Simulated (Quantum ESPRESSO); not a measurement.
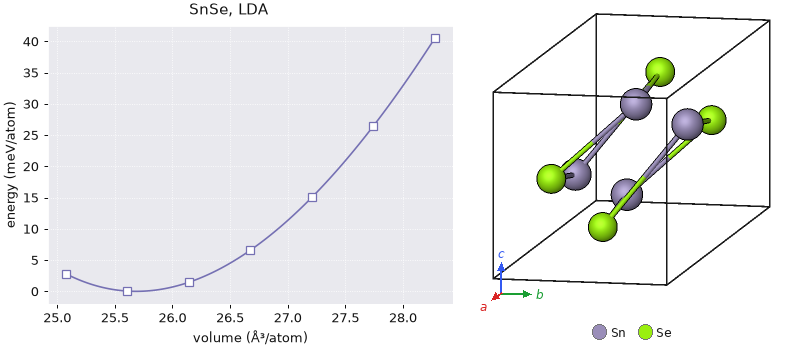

The picture above shows the energy against volume for SnSe, space group Pnma (No. 62). The conventional cell is drawn beside the plot.

Structure:
```
CELL_PARAMETERS angstrom
11.42000 0.00000 0.00000
0.00000 4.19000 0.00000
0.00000 0.00000 4.46000
ATOMIC_POSITIONS crystal
Sn 0.87700 0.75000 0.90900
Sn 0.62300 0.25000 0.40900
Sn 0.37700 0.75000 0.59100
Sn 0.12300 0.25000 0.09100
Se 0.64300 0.75000 0.98400
Se 0.85700 0.25000 0.48400
Se 0.14300 0.75000 0.51600
Se 0.35700 0.25000 0.01600
```

Method: plane-wave DFT, no spin polarisation; energies at scaled volumes of the given cell, shape and fractions fixed, counted from the fit's minimum, third-order Birch-Murnaghan fit (Quantum ESPRESSO 7.5). Level: LDA.

- k mesh: 3×5×5
- occupations: Fermi–Dirac
- smearing width: 0.05 eV
- potentials: JTH 2.0 LDA
- wave cutoff: 489.8 eV
- density cutoff: 2939 eV

From this curve and the settings, what does the calculation give for the pressure at the same points?

The pressure falls from 1.07 GPa at volume 25.08 Å³/atom to −4.97 GPa at 28.28 Å³/atom, and changes sign near 25.51 Å³/atom.

```
volume (Å³/atom)  pressure (GPa)
           25.08            1.07
           25.61           -0.24
           26.14           -1.41
           26.68           -2.46
           27.21           -3.39
           27.74           -4.23
           28.28           -4.97
```

Limits of the calculation: the atomic fractions, and in a volume scan the shape, are frozen while scaling, which makes layered, chain and framework solids too stiff.

Cost: the LDA equation of state behind this (8 atoms in its input) took 14 min of wall time on one thread of Arm Neoverse V1. Launch command: `OMP_NUM_THREADS=1 pw.x -in pw.in > pw.out`. The host was shared with other jobs.
